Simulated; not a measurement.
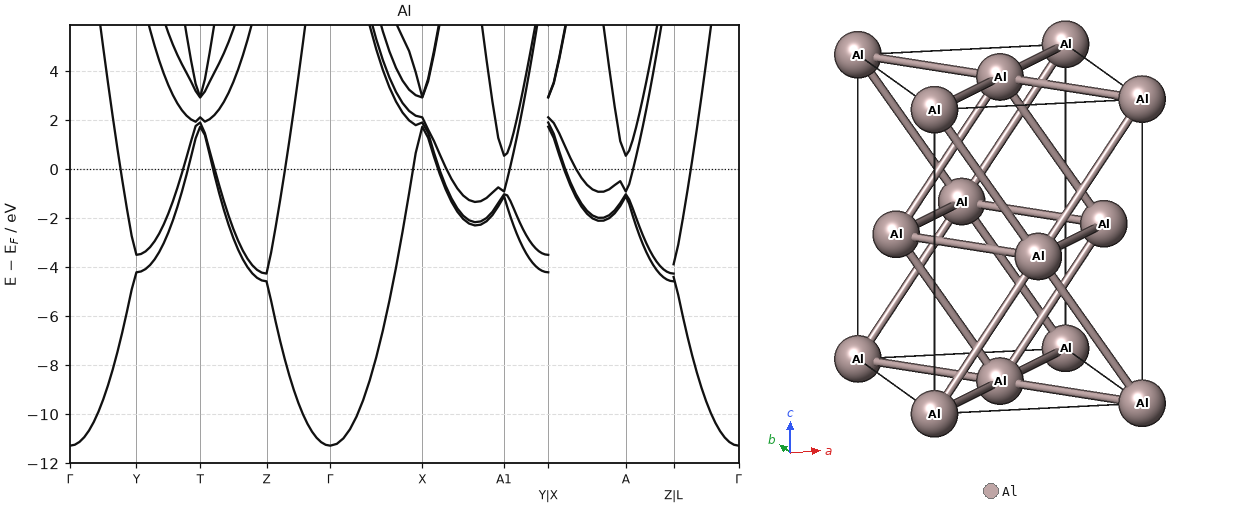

Band structure, beside the structure. Energies are counted from the Fermi level.

System: Al, space group Fmmm, 1 atom in the primitive cell; a = 2.79 Å, b = 2.79 Å, c = 2.72 Å, α = 109.47°, β = 109.47°, γ = 110.54°.

Computed with an electronic-structure code: PBEsol, built-in PAW, no spin polarisation, no spin-orbit coupling, 10×10×10 k mesh, 420 eV cutoff, Fermi-Dirac smearing of 0.05 eV.

Q: Does this material conduct, going by its bands?

A: A metal: 3 bands cross the Fermi level along this path.

Q: On which lines of the path do bands cross the Fermi level?

A: Bands cross the Fermi level on every line of the path.

The PAW data sets were made with another functional. The k mesh is thin for a metal, so its Fermi level is uncertain. The cell is under a strain of −4 % (shear). In reduced coordinates of the cell that was run, Y is (0, 0, 0.5), T is (−0.5, 0.5, 0.5), Z is (−0.5, 0.5, 0), X is (−0.5, −0.5, 0.5), A1 is (−0.24, −0.24, 0.74), A is (−0.76, 0.24, 0.26) and L is (−0.5, 0, 0.5).

Timing: the PBEsol band structure behind this needed 1.2 s on 2 threads of Arm Neoverse V2, with a peak memory of 0.25 GiB. Command: `dft run input.yaml --threads 2 --pin off --max-ram 5632MiB --backend cpu --events-out ev --progress --plain --runs-dir out`. The host was shared, so the time is rough. The program was a development build.
